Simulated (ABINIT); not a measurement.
Run report: C, geometry relaxation (part 4 of 4)

The same run, continued: C (C2/m, 2 atoms in the cell); Kohn-Sham DFT of a periodic cell, LDA, JTH PAW LDA v2.0, no spin polarisation (ABINIT 10.8.3); cutoff 517.02 eV, 13×13×8 k-mesh, fermi-dirac of 0.05 eV. The structure derives from a Materials Project entry.

Geometry of the input (Å; fractional positions):
```
2.1273  -1.2283  0.0000
2.1273  1.2283  0.0000
-1.3791  0.0000  3.5028
C  0.1666  0.1666  0.9999
C  0.8334  0.8334  0.0001
```

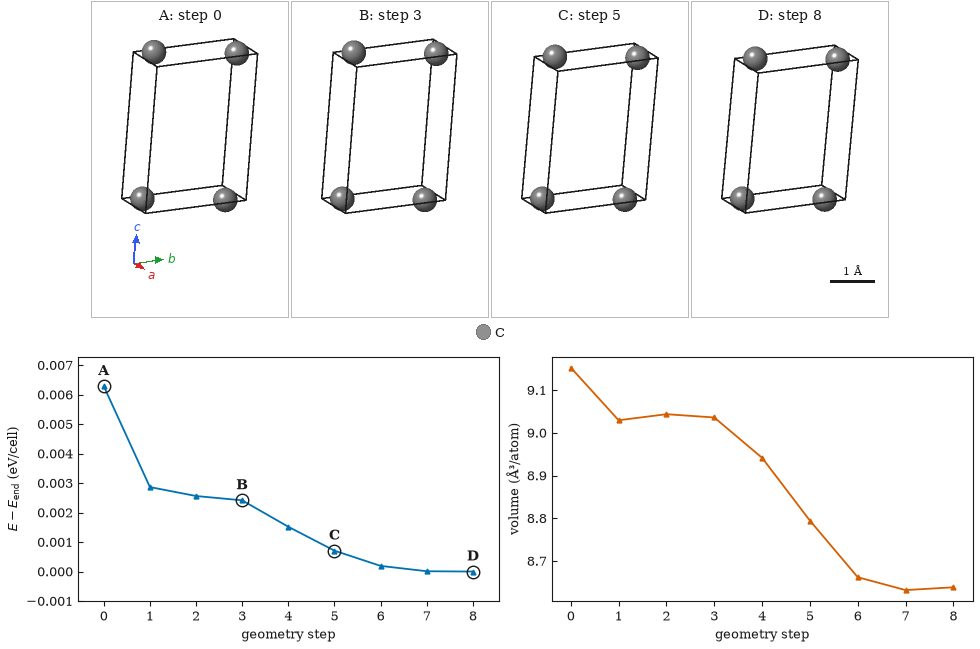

Frames of the relaxation (ball-and-stick view of the reduced cell, seen slightly off an axis) above the curves, on which the letters mark them (steps are counted from 0).

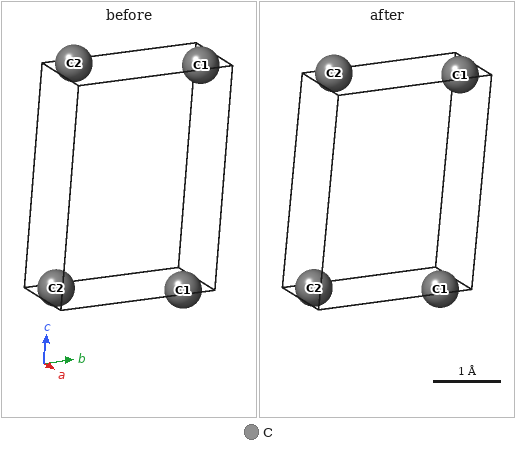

Before (left) and after (right) the relaxation, at one scale (ball-and-stick view of the reduced cell, seen slightly off an axis). No atom moves by more than 0.005 Å relative to the cell. The drawn cell changes as follows: a = b 2.456 → 2.444 Å (−0.5 %), c 3.765 → 3.619 Å (−3.9 %), α 71.5° → 70.5°, β 71.5° → 70.5°; the volume changes by −5.6 %. Among the contacts that change: C1–C2 1.418 → 1.411 Å. The space group stays C2/m (No. 12). Over 8 geometry steps the energy falls by 6.3 meV per cell of the calculation. Largest force component: 0.0028 eV/Å at the start, 0.0047 eV/Å at the end. (Atoms are counted from 1 in the order of the input.)

Cost: the LDA cell relaxation behind this (2 atoms in its input) needed 3.6 min on one thread of Arm Neoverse V2. Launch command: `abinit run.abi > log 2>&1`. The host was shared, so the time is rough.
